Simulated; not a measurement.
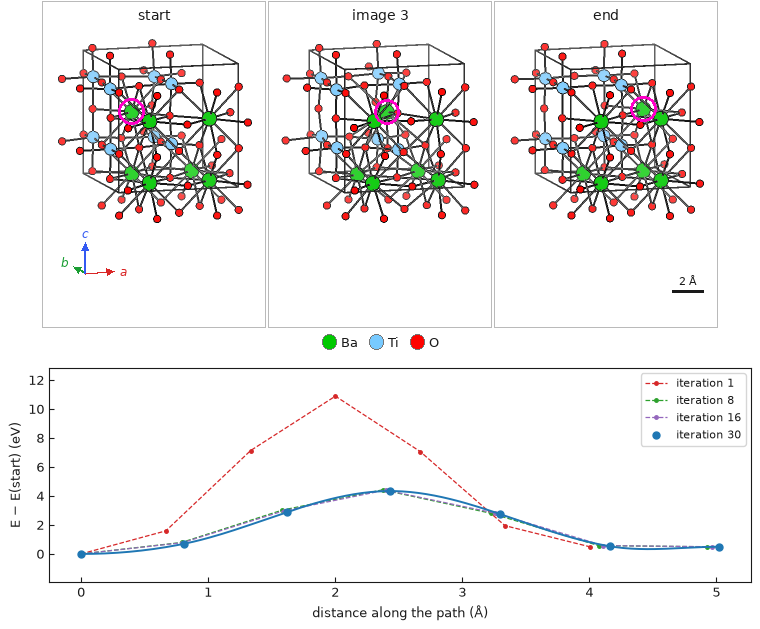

NEB run on BaTiO₃ with a Ba vacancy (39 atoms in the cell). Images are numbered from 0 (start) to 6 (end). The plot follows the band through its iterations. Style: ball-and-stick. Shown: the simulation cell (origin moved), slightly off an axis. The moving atom is ringed, with any periodic copies. Bonds to atoms that aren't drawn are left out.

Level of theory: DFT PBE-D3(BJ), scalar-relativistic, plane waves, PAW. Set-up: plane-wave cutoff 420 eV; k-point mesh 2 × 2 × 2; Gaussian smearing 0.05 eV; 5 movable images; climbing image; force threshold 0.05 eV/Å; iteration limit 52; starting path by straight interpolation.

Q: Judge this run.

A: The run is converged, with reservations. The band converged in 30 iterations. The climbing image converged on the top of the path. A check of its curvatures didn't confirm a first-order saddle. Where the two sites are alike by symmetry the ends should have one energy; a difference shows that they relaxed into different distortions of this small cell. The first iteration put the highest image at 10.89 eV. The highest point, image 3, lies 4.34 eV above the start and 3.84 eV above the end; the end is at +0.50 eV relative to the start.

Limits of the set-up: the k-point mesh may be coarse for a cell with partly filled bands; the periodic images lie only 8.1 Å apart, so the values are limited by the cell's size.

The run took 49 min on 4 threads of Intel(R) Xeon(R) 6975P-C (Granite Rapids), on a shared host, peak memory 5.7 GiB.

PAW datasets: the set soft_1.
